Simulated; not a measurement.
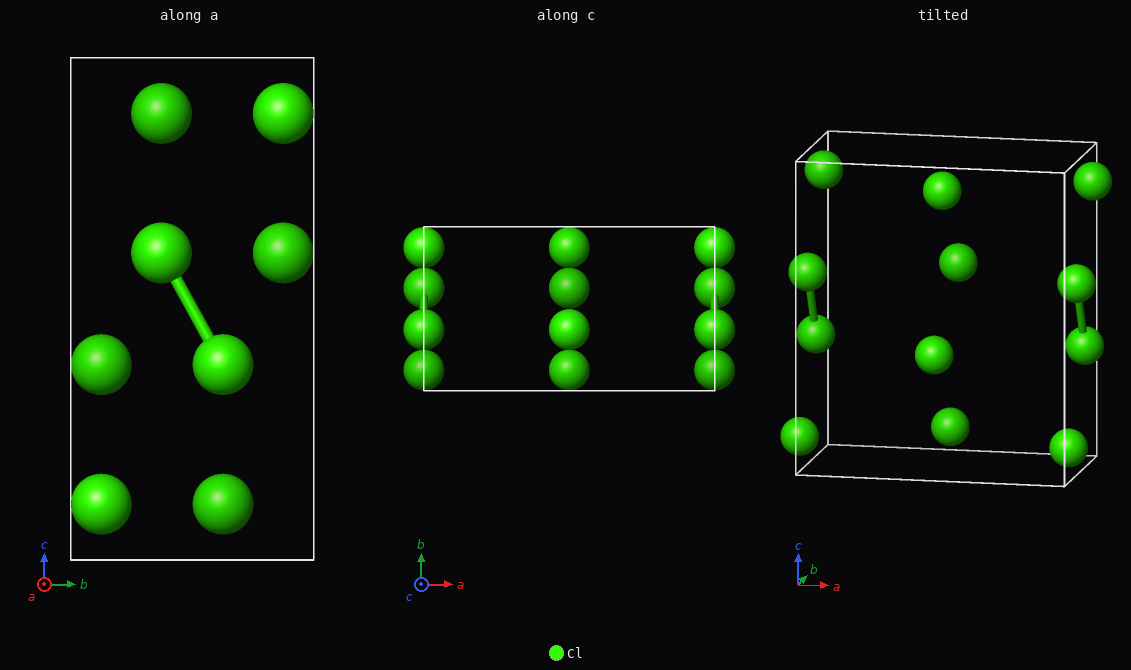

Crystal structure, ball-and-stick style, seen along the a axis, along the c axis and slightly off an axis. The parallelepiped is the conventional unit cell.

Bonds are drawn for Cl–Cl up to 2.37 Å (cut-off distances).

How many atoms belong to the cell?

8 (chlorine), counting shared atoms by their share.

Give the crystal system and centring.

Base-centred orthorhombic.

What is the topology of the bonding, in broad terms?

The bonds build separate Cl2 groups.

The cell started as a measured structure from the Crystallography Open Database. Relaxation method: unnamed code, DFT PBEsol, scalar-relativistic, plane waves, PAW.

Cost: a run of the PBEsol cell relaxation behind this took 90 s (wall time) on one thread of Intel Xeon Platinum 8259CL (Skylake/Cascade Lake). Shared host; development build.
